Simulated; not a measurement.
# Cd₁₉Te₁₈ (cell with a defect): what the fields show

Input

```
crystal:
  lattice:
    - [7.0150977458, -4.0501685719, 7.665490654]
    - [0.0, 8.1003371438, 7.665490654]
    - [-7.0150977458, -4.0501685719, 7.665490654]
  atoms:
    - { symbol: Cd, position: [0.2222957151, 0.2222957151, 0.5556290485] }
    - { symbol: Cd, position: [0.8889623818, 0.5556290485, 0.5556290485] }
    - { symbol: Cd, position: [0.5556290485, 0.2222957151, 0.2222957151] }
    - { symbol: Cd, position: [0.8889623818, 0.2222957151, 0.8889623818] }
    - { symbol: Cd, position: [0.2222957151, 0.5556290485, 0.2222957151] }
    - { symbol: Cd, position: [0.5556290485, 0.8889623818, 0.5556290485] }
    - { symbol: Cd, position: [0.8889623818, 0.8889623818, 0.2222957151] }
    - { symbol: Cd, position: [0.5556290485, 0.5556290485, 0.8889623818] }
    - { symbol: Cd, position: [0.2222957151, 0.8889623818, 0.8889623818] }
    - { symbol: Cd, position: [0.611184604, 0.2778512707, 0.611184604] }
    - { symbol: Cd, position: [0.2778512707, 0.611184604, 0.611184604] }
    - { symbol: Cd, position: [0.9487286724, 0.2728962541, 0.2744715184] }
    - { symbol: Cd, position: [0.2841706163, 0.2829824166, 0.9399106833] }
    - { symbol: Cd, position: [0.611184604, 0.611184604, 0.2778512707] }
    - { symbol: Cd, position: [0.9445179374, 0.9445179374, 0.611184604] }
    - { symbol: Cd, position: [0.2756097255, 0.9363025667, 0.2846423985] }
    - { symbol: Cd, position: [0.9445179374, 0.611184604, 0.9445179374] }
    - { symbol: Cd, position: [0.611184604, 0.9445179374, 0.9445179374] }
    - { symbol: Te, position: [0.3471487293, 0.3471487293, 0.6804820626] }
    - { symbol: Te, position: [0.013815396, 0.6804820626, 0.6804820626] }
    - { symbol: Te, position: [0.6804820626, 0.3471487293, 0.3471487293] }
    - { symbol: Te, position: [0.007817933, 0.3480706009, 0.0205579291] }
    - { symbol: Te, position: [0.3471487293, 0.6804820626, 0.3471487293] }
    - { symbol: Te, position: [0.6804820626, 0.013815396, 0.6804820626] }
    - { symbol: Te, position: [0.0143306873, 0.0087202862, 0.3511194697] }
    - { symbol: Te, position: [0.6804820626, 0.6804820626, 0.013815396] }
    - { symbol: Te, position: [0.3397496346, 0.0144860756, 0.0123128854] }
    - { symbol: Te, position: [0.7360376182, 0.4027042849, 0.7360376182] }
    - { symbol: Te, position: [0.4027042849, 0.7360376182, 0.7360376182] }
    - { symbol: Te, position: [0.0693709515, 0.4027042849, 0.4027042849] }
    - { symbol: Te, position: [0.4027042849, 0.4027042849, 0.0693709515] }
    - { symbol: Te, position: [0.7360376182, 0.7360376182, 0.4027042849] }
    - { symbol: Te, position: [0.0693709515, 0.0693709515, 0.7360376182] }
    - { symbol: Te, position: [0.4027042849, 0.0693709515, 0.4027042849] }
    - { symbol: Te, position: [0.0693709515, 0.7360376182, 0.0693709515] }
    - { symbol: Te, position: [0.7360376182, 0.0693709515, 0.0693709515] }
    - { symbol: Cd, position: [0.145473214, 0.1498128144, 0.1506060438] }
  host:
    lattice:
      - [4.6767318305, 0.0, 0.0]
      - [-2.3383659153, 4.0501685719, 0.0]
      - [0.0, 0.0, 7.665490654]
    atoms:
      - { symbol: Cd, position: [0.3333333333, 0.6666666667, 0.0002204788] }
      - { symbol: Cd, position: [0.6666666667, 0.3333333333, 0.5002204788] }
      - { symbol: Te, position: [0.3333333333, 0.6666666667, 0.3747795212] }
      - { symbol: Te, position: [0.6666666667, 0.3333333333, 0.8747795212] }
basis:
  ecutwfc: 420
  xc_grid: 2
kpoints:
  mp_grid: { grid: [2, 2, 2], shift: [0.5, 0.5, 0.5] }
hamiltonian:
  xc: pbe
scf:
  occupations: { method: gaussian, width: 0.01 }
output:
  forces: true
  stress: false
  eigenvalues: true
  charged_corrections:
    defect_position: [0.14583333, 0.14583333, 0.14583333]
    epsilon: [[11.8551, 0.0, 0.0], [0.0, 11.8551, 0.0], [0.0, 0.0, 12.4474]]
  write_density: true
  write_potential: true
  elf: true
  volumetric_format: npy
relax:
  adjacent_minimum: "off"
  f_tol: 0.025
  max_steps: 45
```

Command:

```sh
dft run input.yaml --threads 4 --pin off --max-ram 10240MiB --backend cpu --events-out ev --progress --plain --runs-dir out
```

The fields are those of the run's last geometry, not of the input's.

Theory: DFT PBE, scalar-relativistic, plane waves, PAW.

Core electrons are frozen (PAW), and the valence fields are smoothed inside the atomic spheres.

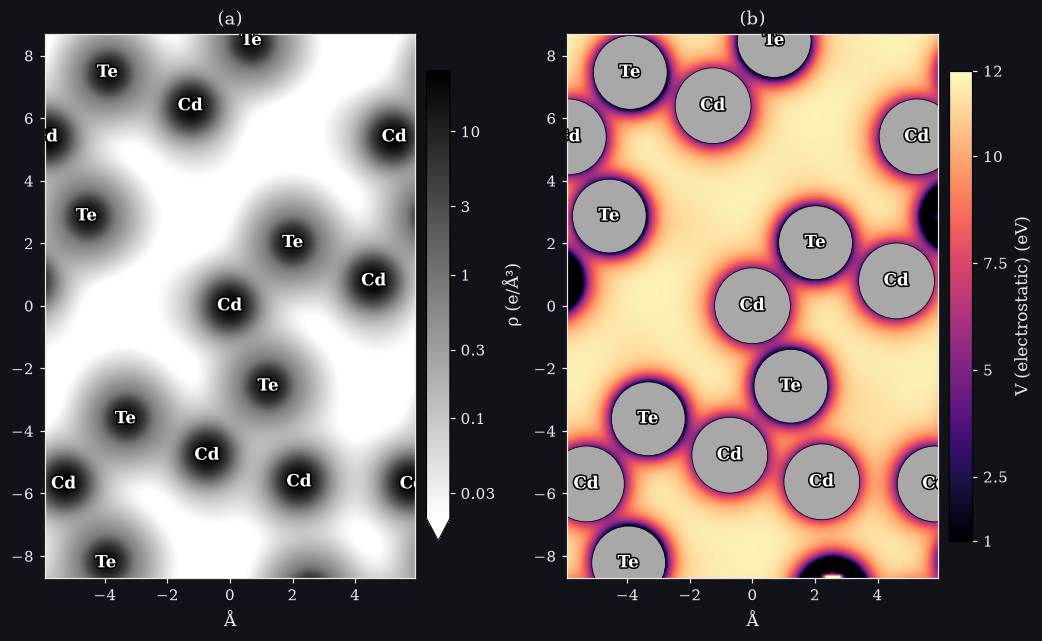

Figure 1. (a) valence charge density (pseudo); (b) electrostatic potential energy of an electron on the (011̄) plane of the calculation cell. Grey discs cover the atomic cores in the potential map.

Interpret the plot.

Answer. The section cuts through Cd and Te sites.
Cd–Te (2.85 Å): ρ at the midpoint is about 0.33 e/Å³.
Cd–Te (2.87 Å): the density is about 0.32 e/Å³ at the midpoint.
Cd–Te (2.95 Å): ρ is about 0.28 e/Å³ halfway.
Cd–Te (3.21 Å): the density is about 0.17 e/Å³ at the midpoint.
Between the atoms the lowest density in this plane is 0.004 e/Å³.
Outside the cores the potential energy rises away from the atoms and is highest about 2.8 Å from the nearest atoms; its zero is arbitrary.

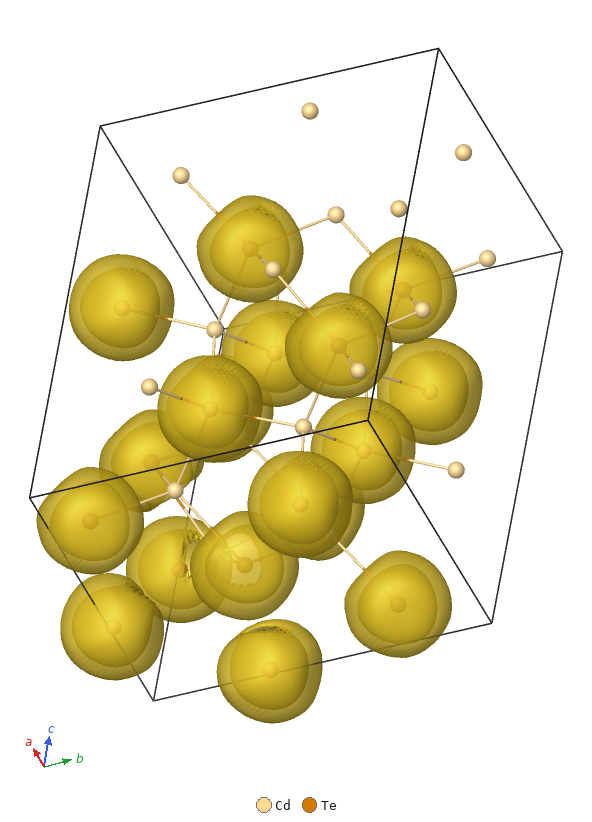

Figure 2. Isosurface of the electron localisation function at 0.6 (yellow), seen at an oblique angle. Core shells and regions of very low density are left out. Sticks mark near contacts.

Identify the bonds, lone pairs and shells in this picture.

Answer. The surface consists of 18 regions wrapped around Te (the valence shell of each), counted in one cell of 37 atoms. Any copies at cell faces, edges or corners count once. Along the contacts the grid gives the following. Cd–Te (2.85 Å): the ELF is about 0.50 at the midpoint and 0.15 at its lowest between the atoms. Cd–Te (2.90 Å): the ELF peaks at about 0.70 in the valence shell of Te, 1.2 Å from its nucleus, and drops to about 0.15 between the two atoms.

Metal or insulator at this level of theory?

Answer. It is gapped, with a Kohn–Sham gap of 0.69 eV at the computed k-points, an upper bound to the gap of this method.

Timing: the PBE relaxation behind this (37 atoms in its input) took 12 min on 4 threads of Intel Xeon 6975P-C (Granite Rapids), with a peak memory of 8 GiB. The machine was shared, and the program was a development build.
